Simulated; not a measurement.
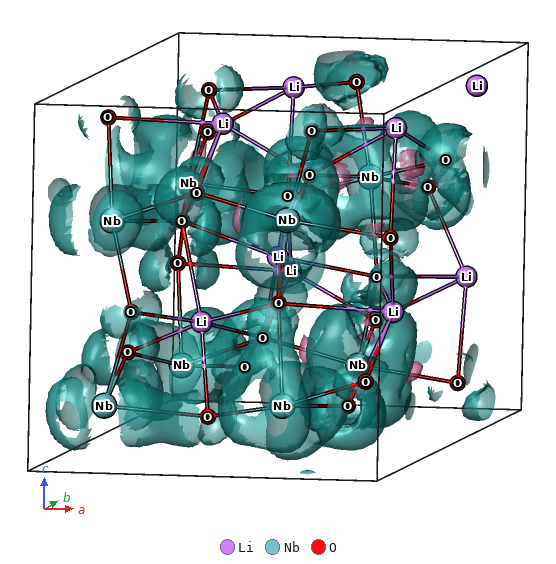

Interstitial Li in LiNbO3 (40-site supercell, charge +1 at the neutral defect's positions). Change of density from the neutral defect, for each electron removed, positive where density is lost: teal surfaces at +0.004 and pink ones at −0.004 1/Å³, in the supercell (defect at the centre) seen slightly off an axis (the regions close to the nuclei are left out). Cores are masked to 0.8 Å (Li), 1.0 Å (Nb) and 0.6 Å (O).

Host space group R-3c; k mesh 3×3×3, Gaussian smearing of 0.05 eV; spin-polarised; the charge is compensated by a uniform background, with no correction for the cell's size. The whole host distorts in the relaxation (its database cell isn't a minimum at this level), so more than the defect changes. The Li atom has relaxed 1.8 Å away from where it was put; distances are from its end position. Periodic copies of the defect are only 7.4 Å apart, so its states may overlap. The defect started at one place with small seeded moments; other sites and spin states weren't tried.

Method: DFT PBE, scalar-relativistic, plane waves, PAW.

The plotted fields are those of the smooth pseudo-waves, so they aren't physical inside the PAW spheres.

Where does the charge come from or go?

The map is the change of the whole density, so it holds the host's screening as well as the carrier: about 10 % of it stands above the even share that like atoms far from the site hold, and about 20 % lies on the eight atoms within 2.1 Å of the site, out of 41. The largest shares are on one Nb atom 2.5 Å from the site (under 10 %) and one Nb atom 2.9 Å from the site (under 10 %).
- Shares are sums over atomic cells sized by the Bader volumes.
- Neither charge state keeps a moment in this calculation; in the one with an odd electron count both spins share partly filled bands, which isn't shown to be the ground state.
- The neutral cell has no gap at its Fermi level: its highest electrons sit in a partly filled band, so moments needn't be whole; PBE's narrow gaps, its spreading of carriers and the small cell can add to this.

Run times: 4.3 min (charged defect), 7.5 s (perfect supercell) and 4.7 min (neutral defect), on 4 threads of Intel(R) Xeon(R) Platinum 8259CL CPU @ 2.50GHz (Skylake/Cascade Lake) (shared host).
